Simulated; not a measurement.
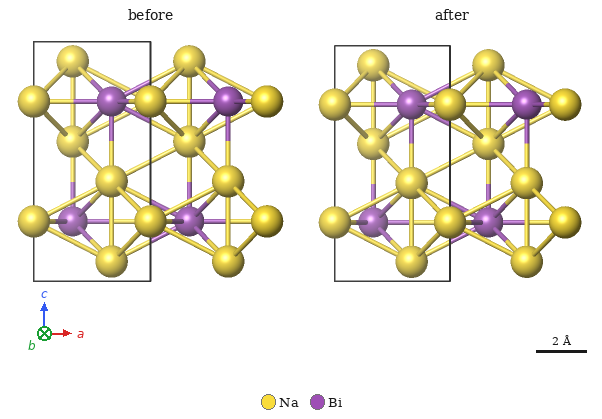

The structure of crystalline Na₃Bi (set up in P6_3/mmc) before (left) and after (right) a relaxation, at one scale.

Style: ball-and-stick. Shown: the cell of the calculation, repeated 2 × 1 × 1 with one cell outlined, along the b axis.

Method: DFT PBE+D3(BJ), scalar-relativistic, plane waves, PAW. (plane-wave cutoff 420 eV; k-point mesh 9 × 9 × 4; occupations gaussian; smearing width 0.1 eV; no spin polarisation; cell and atoms relaxed; force threshold 0.01 eV/Å; at most 80 steps)

**Summarise the run.**

The atoms keep their places relative to the cell (all moves are under 0.005 Å). The volume changes by −4.2 %, with a = b 5.420 → 5.353 Å (−1.2 %), c 9.653 → 9.486 Å (−1.7 %). Near-neighbour distances that change, for instance: Na–Na 3.230 → 3.167 Å, Bi–Na 3.212 → 3.159 Å, Bi–Na 3.521 → 3.472 Å, Na–Na 3.521 → 3.472 Å. The space group stays P6_3/mmc (No. 194). Over 2 accepted moves (3 points after the start) the energy falls by 23.9 meV per cell of the calculation. The largest force component goes from 0.0051 to 0.0037 eV/Å. The pressure goes from −0.74 to 0.03 GPa. The SCF was repeated once at an unchanged geometry on a basis and grid sized afresh for the cell, which shifted the energy by 0.7 meV per cell of the calculation at most.

Timing: the PBE+D3(BJ) cell relaxation behind this (8 atoms in its input) took 85 s (wall time) on one thread of Intel Xeon Platinum 8488C (Sapphire Rapids), with a peak memory of 0.74 GiB. Launch command: `dft run input.yaml --threads 1 --pin off --max-ram 2560MiB --backend cpu --events-out ev --progress --plain --runs-dir out`. The host was shared, so the time is rough. The program was a development build.
